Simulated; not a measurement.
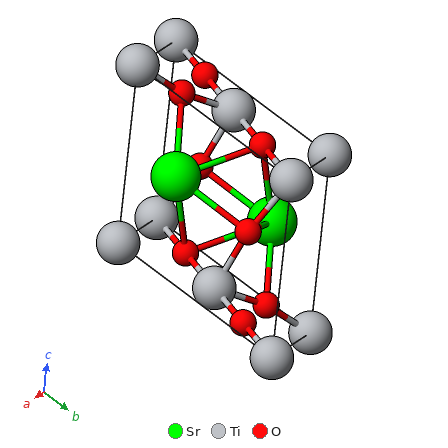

System: SrTiO₃, space group I4/mcm (No. 140). The picture shows the cell.

Structure:
```xyz
10
Lattice="-2.7435 2.7435 3.9043 2.7435 -2.7435 3.9043 2.7435 2.7435 -3.9043" Properties=species:S:1:pos:R:3 pbc="T T T"
Sr    0.0000    2.7435    1.9522
Sr    2.7435    0.0000    1.9522
Ti    0.0000    0.0000    0.0000
Ti    0.0000    0.0000    3.9043
O     0.0000    0.0000    1.9522
O     0.0000    0.0000    5.8565
O     1.2365    3.9801    0.0000
O     1.5070    1.2365    0.0000
O     1.5070   -1.2365    3.9043
O     1.2365    1.5070    3.9043
```

Calculation: one atom of a crystal moved along a line, all else fixed, by plane-wave density functional theory with PAW datasets, free energies less that of the undisturbed cell, pressure positive in compression; scalar-relativistic. Level: PBEsol, no spin polarisation.

wave cutoff 420 eV; k mesh 8×8×8; occupations Gaussian; smearing width 0.05 eV; k shift (0, 0, 0) (mesh steps); start relaxed; moved atom 7; direction (0, 0, 1) (Cartesian unit vector).

The points at displacement −0.1333, 0.0667 and 0.2 follow from computed ones by symmetry.

Describe the result: the energy change, force along the direction (sum over moved atoms) and pressure against displacement. The displacement takes the values −0.2000, −0.1333, −0.0667, 0.0000, 0.0667, 0.1333, 0.1667, 0.2000 Å.

The energy rises on both sides of the starting structure, which is therefore the lowest of these points. The energy change is 0.1042 eV/cell at displacement −0.2000 Å and 0.1042 eV/cell at 0.2000 Å; the lowest computed point is at displacement 0.0000 Å (0.0000 eV/cell), and no other minimum shows. The force along the direction (sum over moved atoms) falls from 1.06 eV/Å at displacement −0.2000 Å to −1.06 eV/Å at 0.2000 Å, and changes sign near 0.000 Å. The pressure goes from 0.058 GPa at displacement −0.2000 Å to 0.058 GPa at 0.2000 Å, not monotonically, with a low of 0.010 GPa at 0.0000 Å.

```
displacement (Å)  energy change (eV/cell)  force along the direction (sum over moved atoms) (eV/Å)  pressure (GPa)
         -0.2000                   0.1042                                                     1.06           0.058
         -0.1333                   0.0459                                                     0.69           0.028
         -0.0667                   0.0114                                                     0.34           0.014
          0.0000                   0.0000                                                     0.00           0.010
          0.0667                   0.0114                                                    -0.34           0.014
          0.1333                   0.0459                                                    -0.69           0.028
          0.1667                   0.0720                                                    -0.87           0.041
          0.2000                   0.1042                                                    -1.06           0.058
```

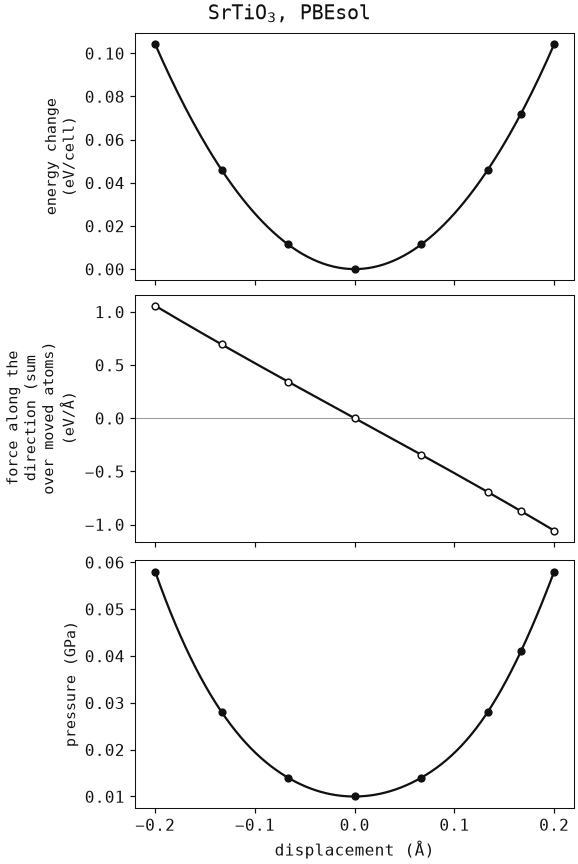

Time and hardware: 5 of the runs behind this (PBEsol single point; inputs of 10 atoms) took 31 s to 2 min of wall time each (median 80 s), on 2 threads of Intel Xeon at 2.5 GHz (Skylake/Cascade Lake). Launch command: `dft run input.yaml --threads 2 --pin off --max-ram 5120MiB --backend cpu --events-out ev --progress --plain --runs-dir out`. The hosts were shared, and the program was a development build.
